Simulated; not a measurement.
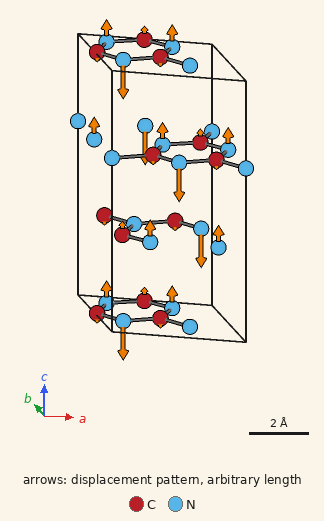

The lowest optical mode of solid C3N4, space group R3m (No. 160), at the zone centre. The orange arrows give the relative displacements of the atoms. The picture is a ball-and-stick view of the conventional cell (3 times the calculation's cell), seen slightly off an axis. Lengths and directions refer to the drawn axes.

Method: DFT LDA, scalar-relativistic, plane waves, PAW. (plane-wave cutoff 420 eV; k-point mesh 6 × 6 × 6; occupations fixed; no spin polarisation)

Frequencies are those without the non-analytic (LO–TO) term.

**Is the structure stable against all modes at this point?**

No. This is the E mode (doubly degenerate; one member of the set is drawn) at 233i cm⁻¹, the lowest optical level, infrared- and Raman-active by symmetry. The N (3a) atoms stay at rest; atoms of one kind move against one another, with no net shift of any sublattice; the C–N bond lengths don't change to first order, so for these it is a bending, tilting or sliding motion; the kinetic energy is shared as N 96 %, C 4 %. The frequency is imaginary, so the structure is unstable against this distortion. Freezing in the drawn pattern lowers the space group from R3m to Cm (No. 8).

Cost: the LDA phonon run behind this needed 1.8 min of wall time on 2 threads of Arm Neoverse V1, with a peak memory of 0.83 GiB. Launch command: `dft run input.yaml --threads 2 --pin off --max-ram 6144MiB --backend cpu --events-out ev --progress --plain --runs-dir out`. The host was shared, and the program was a development build.
